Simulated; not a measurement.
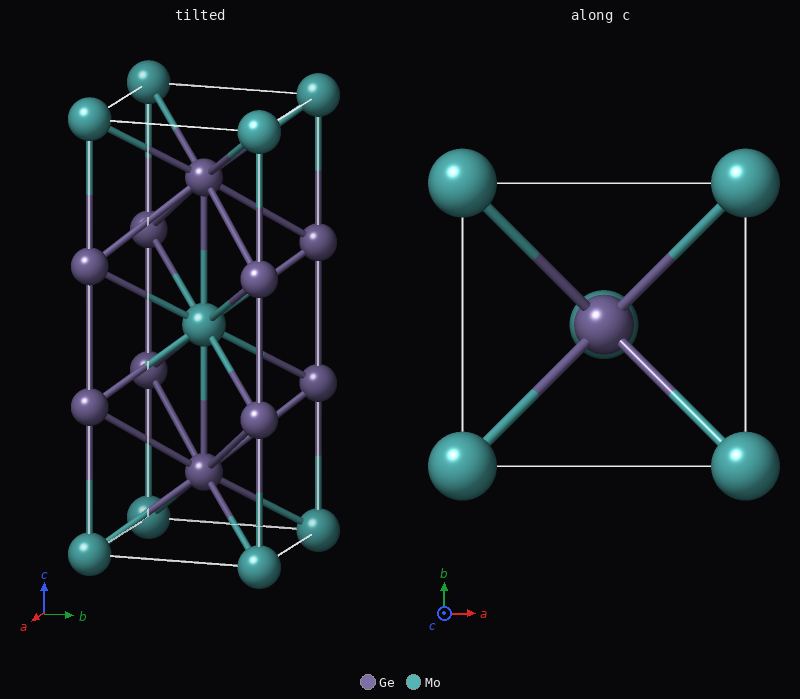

Crystal structure, ball-and-stick style, seen slightly off an axis and along the c axis. The edges of the conventional unit cell are marked. Cell: a = 3.34 Å, b = 3.34 Å, c = 8.29 Å, α = 90.00°, β = 90.00°, γ = 90.00°.

Its origin is a structure listed in the Materials Project. Earlier steps of the study may have refined or changed the cell and positions. The program was used for an electronic-structure calculation on it.

Question: Summary of the structure:

Answer: The structure is one of Ge₂Mo. Space group: I4/mmm (No. 139). Lattice: body-centred tetragonal. It has 6 atoms to the cell (4 Ge, 2 Mo). By contacts within bonding range, the coordination numbers are Ge 10 and Mo 10. Not all metal-metal contacts are counted.

The numbers come from DFT PBE, scalar-relativistic, plane waves, PAW, using plane waves to 420 eV, k-points about 0.13 Å⁻¹ apart, Gaussian smearing of 0.1 eV, no spin polarisation.

Question: Metal or not?

Answer: A metal: bands cross the Fermi level.

Question: What does a Bader analysis give?

Answer: Ge -0.16 e; Mo +0.32 e.

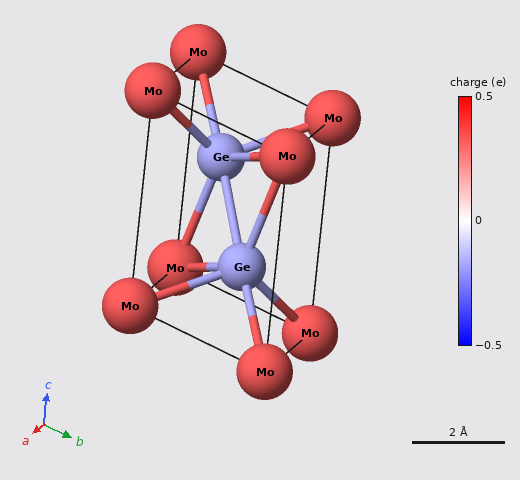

The atoms coloured by those charges. The run's cell of 3 atoms is drawn in a reduced setting, so axes and origin can differ from the first picture.

Question: Are forces and stress small enough to call this relaxed?

Answer: Yes. All forces vanish to within 0.01 eV/Å. The pressure is 0.0 GPa, close to zero.

Time and hardware: the PBE single point behind this (3 atoms in its input) took 2 min on one thread of AMD EPYC 7R43 (Zen 3), with a peak memory of 1.2 GiB. Command: `dft run input.yaml --threads 1 --pin off --max-ram 2560MiB --backend cpu --events-out ev --progress --plain --runs-dir out`. The host was shared, so the time is rough. The program was a development build.
